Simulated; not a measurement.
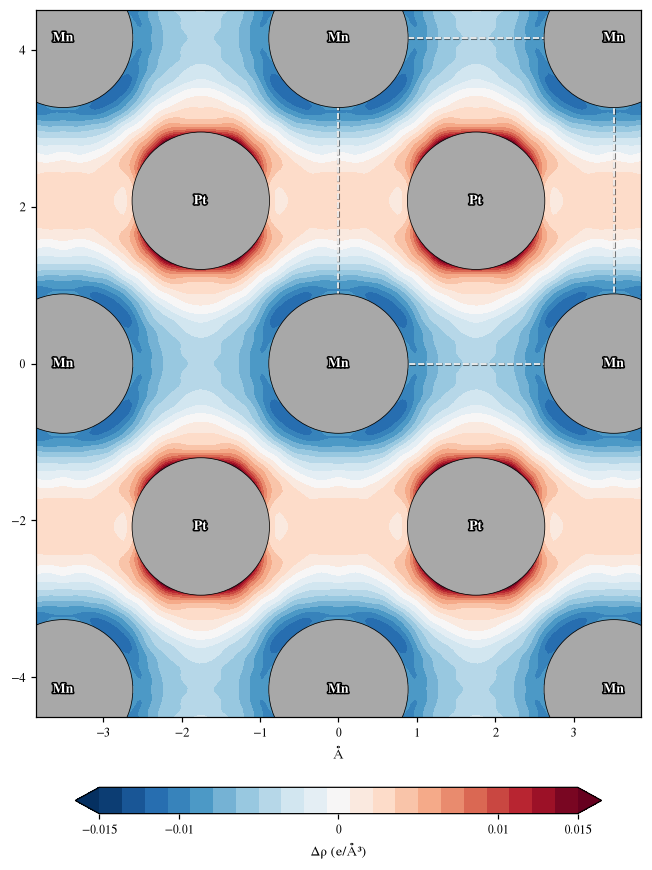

MnPt. Difference of the valence pseudo-densities of two functionals at the same geometry, on the (11̄0) plane of the calculation cell: one of PBE and r2SCAN less the other.

Both computed with an electronic-structure code (plane waves, PAW), on the same k-point mesh. Grey discs cover the atomic cores.

```xyz
2
Lattice="2.9361 0.0000 0.0000 0.0000 2.9361 0.0000 0.0000 0.0000 3.5095" Properties=species:S:1:pos:R:3 pbc="T T T"
Mn    0.0000    0.0000    0.0000
Pt    1.4681    1.4681    1.7547
```

> Which was subtracted from which, and what does the map show?

It is r2SCAN less PBE. Against PBE, r2SCAN gives less density around Mn (−0.010 e/Å³ on average at 1.0 Å from the nucleus).

Cost: of two timed runs behind this (inputs of 2 atoms), the shorter took 12 s of wall time and the longer 28 s, on one thread of AMD EPYC 9R45 (Zen 5). The hosts were shared, and the program was a development build.
